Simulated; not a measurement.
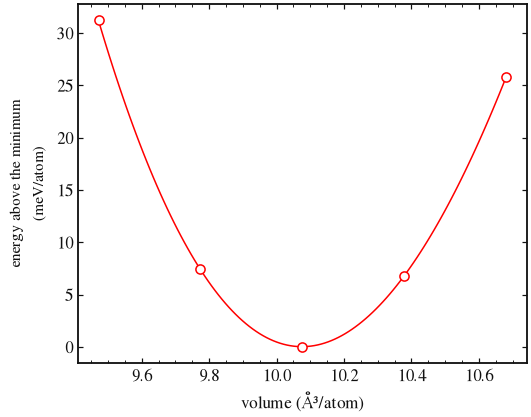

Plotted: energy above the minimum against volume.

Calculation: third-order Birch-Murnaghan fit to density functional energies at scaled volumes of the given relaxed cell, shape and atoms relaxed at each volume (as far as symmetry leaves them free); energies count from the fitted minimum; plane waves with PAW datasets, Γ-centred k mesh. Level: PBEsol, no spin polarisation.

Question: For which of these solids was it computed?
A. Al₃Cu, Pm-3m (No. 221)
B. ZrB₂, P6/mmm (No. 191)
C. AlCu, Pm-3m (No. 221)

Answer: B, ZrB₂: energy above the minimum from 0.0 meV/atom to 31.2 meV/atom, V0 10.08 Å³/atom, B0 250 GPa. The others give: Al₃Cu, energy above the minimum from 0.0 meV/atom to 18.6 meV/atom, V0 14.74 Å³/atom, B0 101 GPa; AlCu, energy above the minimum from 0.0 meV/atom to 20.8 meV/atom, V0 12.91 Å³/atom, B0 128 GPa.

Time and hardware: 15 of the runs behind this (inputs of 2 to 4 atoms) needed 2 to 41 s of wall time each (median 3.1 s), on one thread of various AMD EPYC, Arm Neoverse and Intel Xeon processors. The hosts were shared, so the times are rough. The program was a development build.
